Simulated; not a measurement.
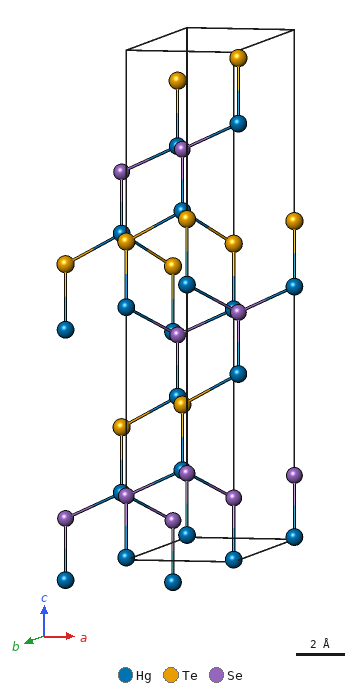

This is a symmetric starting cell of Hg2TeSe. Style: ball-and-stick. Shown: the conventional cell (3 times the calculation's cell), repeated 1 × 2 × 1 with one cell outlined, from a free direction. Lengths and directions refer to the drawn axes.

Computed with an electronic-structure code, DFT PBE, scalar-relativistic, plane waves, PAW. Set-up: plane-wave cutoff 420 eV; k-point mesh 12 × 12 × 12; occupations gaussian; smearing width 0.1 eV; no spin polarisation.

Change: The cell is strained by −3.8 % along c and −0.8 % across it (volume −5.3 %) and atoms are displaced by up to 0.24 Å (root mean square over those that move 0.14 Å) relative to the cell: Se 0.10 Å along −c, Te 0.12 Å along −c. No relaxation follows. The starting cell wasn't computed here and needn't be at equilibrium, so the pressure needn't be due to the change alone.

Question: What does the calculation give for the changed structure?

Answer: The pressure is 7.6 GPa (not all of it need come from the change, since the unchanged cell can be under pressure at this level too). The principal stresses (compression positive) are 19.2 GPa along c and 1.8 GPa across it. The largest force is 4.9 eV/Å, on a Hg atom. The forces mostly point back along the displacements (cosine −0.94). Some distances before and after: Hg–Te 2.842 → 2.368 Å, Hg–Se 2.675 → 2.498 Å, Hg–Se 2.736 → 2.824 Å, Hg–Te 2.807 → 2.813 Å. The space group stays R3m (No. 160).

The changed structure in the same view:

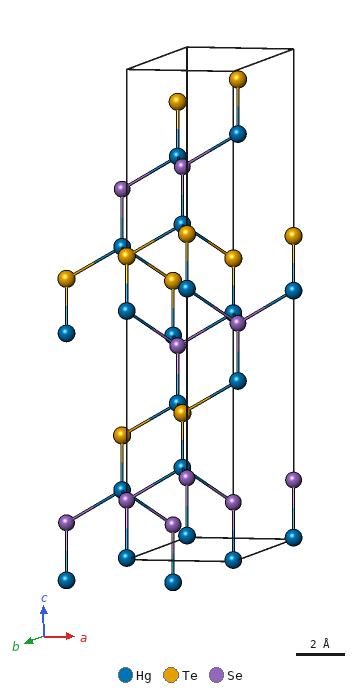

Run time: the PBE single point behind this (4 atoms in its input) needed 3.4 min on one thread (processor not recorded). The command was `dft run input.yaml --threads 1 --pin off --max-ram 1331MiB --backend cpu --events-out ev --progress --plain --runs-dir out`. The program was a development build.
